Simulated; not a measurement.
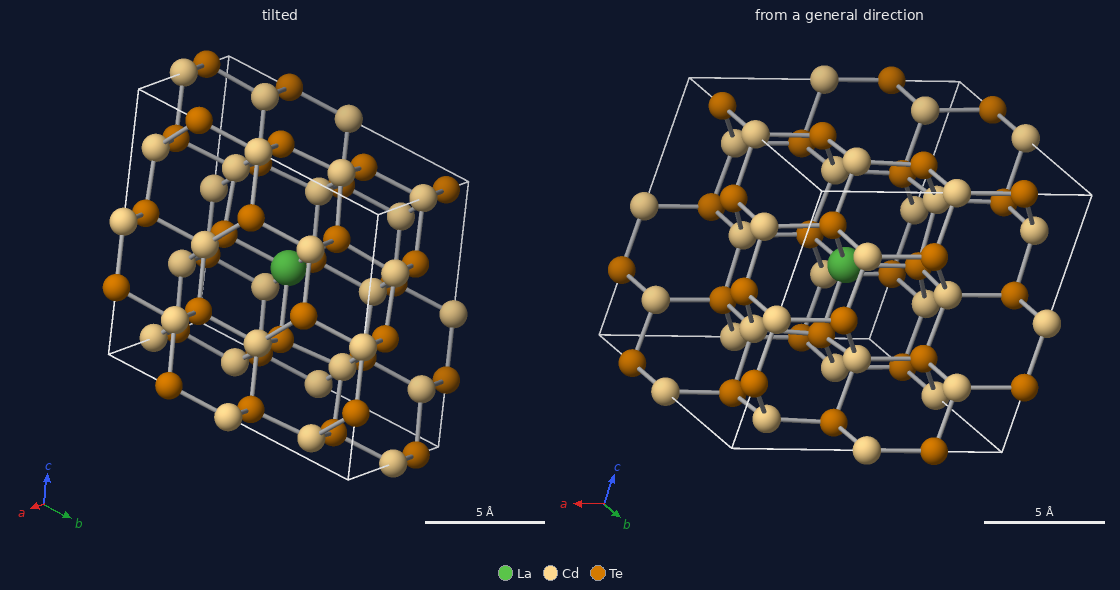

Drawn in the ball-and-stick manner and seen slightly off an axis and from a general direction. The frame is the supercell; atoms at its boundary are shown with their periodic copies. The host is CdTe, in a cell of 32 sites, and the cell is neutral.

> Where does the cell differ from the host, and how?

Lanthanum on a cadmium site (a substitutional impurity). It is bonded to four Te in a tetrahedral arrangement at about 3.1 Å.

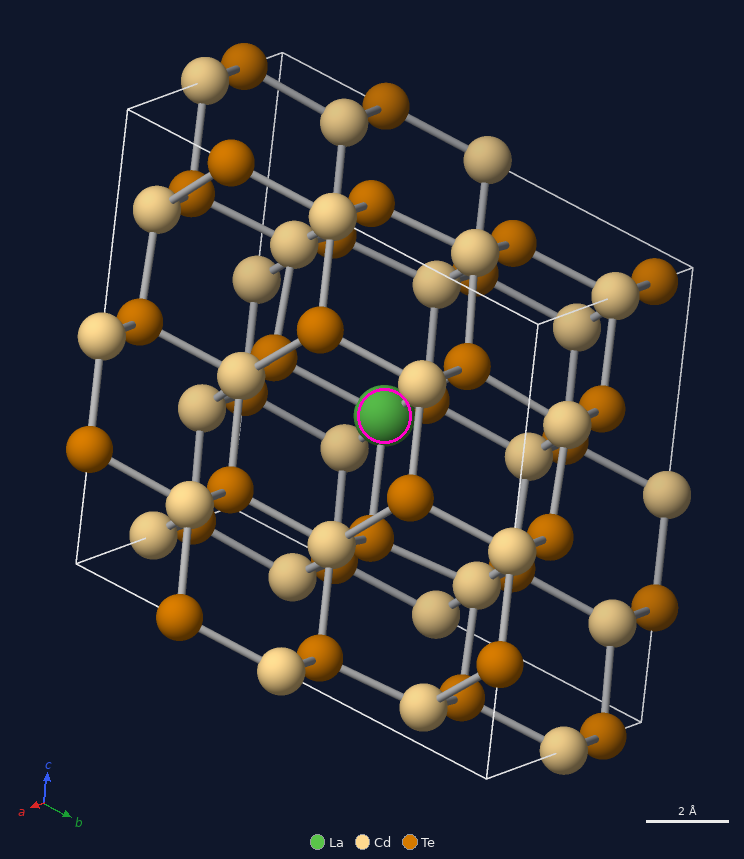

The same cell with a ring at the defect's site.

The atoms were relaxed in the host's cell with DFT PBE, scalar-relativistic, plane waves, PAW.

Run time: the PBE relaxation behind this (32 atoms in its input) took 4.6 min of wall time on 8 threads of Arm Neoverse V1, with a peak memory of 6.9 GiB. The machine was shared with other jobs. The program was a development build.
